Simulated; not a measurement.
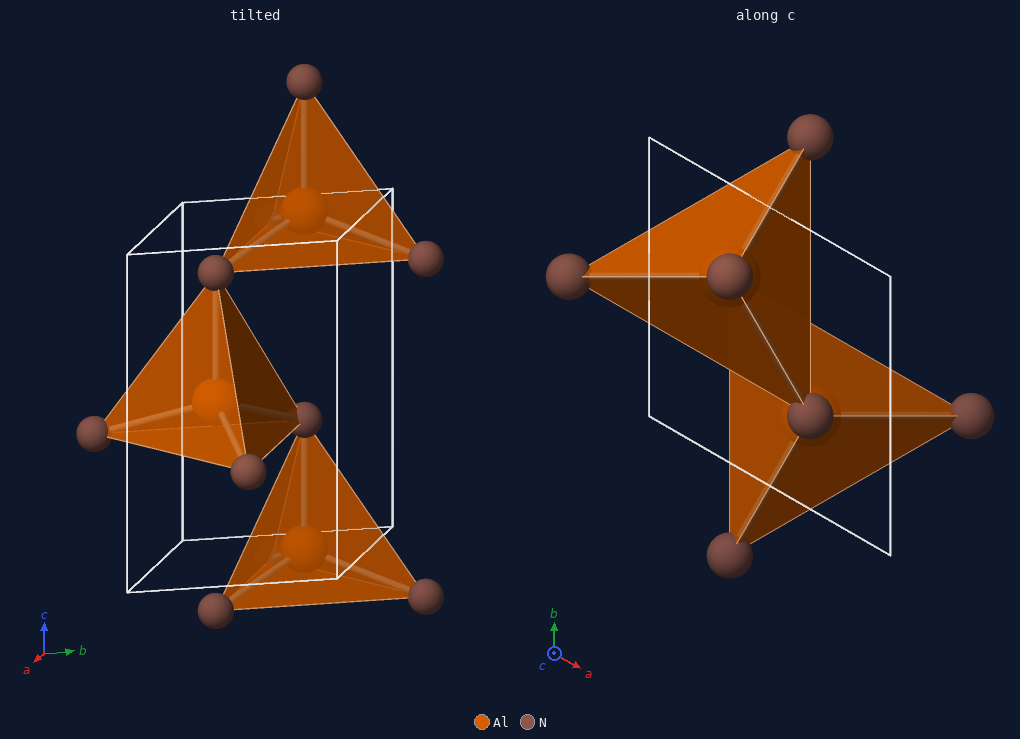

An orthographic polyhedral view of the structure, slightly off an axis and along the c axis. One conventional unit cell is framed, with atoms on its boundary repeated. Some neighbours outside the box are added.

AlN, wurtzite, space group P6_3mc (No. 186), a = 3.130 Å, b = 3.130 Å, c = 5.018 Å, α = 90.00°, β = 90.00°, γ = 120.00°. Starting structure: a structure as deposited in the Crystallography Open Database. Earlier steps of the study may have refined or changed the cell and positions. It went into a calculation with the program.

This one geometry was computed with an electronic-structure code (DFT, plane waves, PAW) at three levels of theory: PBEsol, r2SCAN and PBE.

Question: Which level gives the highest pressure at this volume, and what does that say about its equilibrium volume?

Answer: Highest: PBE (0.0 GPa), which points to the largest equilibrium volume. Lowest, with the smallest volume: r2SCAN (-4.6 GPa). Levels within 0.5 GPa of each other can't be told apart.

Question: How does the band gap change with the level of theory?

Answer: PBEsol: a gap of 3.95 eV, direct; PBE: a gap of 4.03 eV, direct; r2SCAN: a gap of 4.67 eV, direct.

Question: Collect the results in a table.

Answer:
| level | cutoff (eV) | k-mesh of the run's cell | gap (eV) | pressure (GPa) |
| --- | --- | --- | --- | --- |
| PBEsol | 420 | 12×12×6 | 3.95 | -3.4 |
| r2SCAN | 500 | 12×12×6 | 4.67 | -4.6 |
| PBE | 420 | 12×12×6 | 4.03 | 0.0 |

Gaps are taken on the k-mesh, the band path or extra points of each run.

Wall-clock times with 4 atoms in the input: PBE single point, 46 s on one thread of Arm Neoverse V2; PBEsol single point, 86 s on one thread of Intel Xeon at 2.7 GHz; r2SCAN single point, 98 s on one thread of Intel Xeon at 2.7 GHz. Launch command: `dft run input.yaml --threads 1 --pin off --max-ram 2560MiB --backend cpu --events-out ev --progress --plain --runs-dir out`. Each time covers all that its run computed. The hosts were shared with other jobs. The program was a development build.
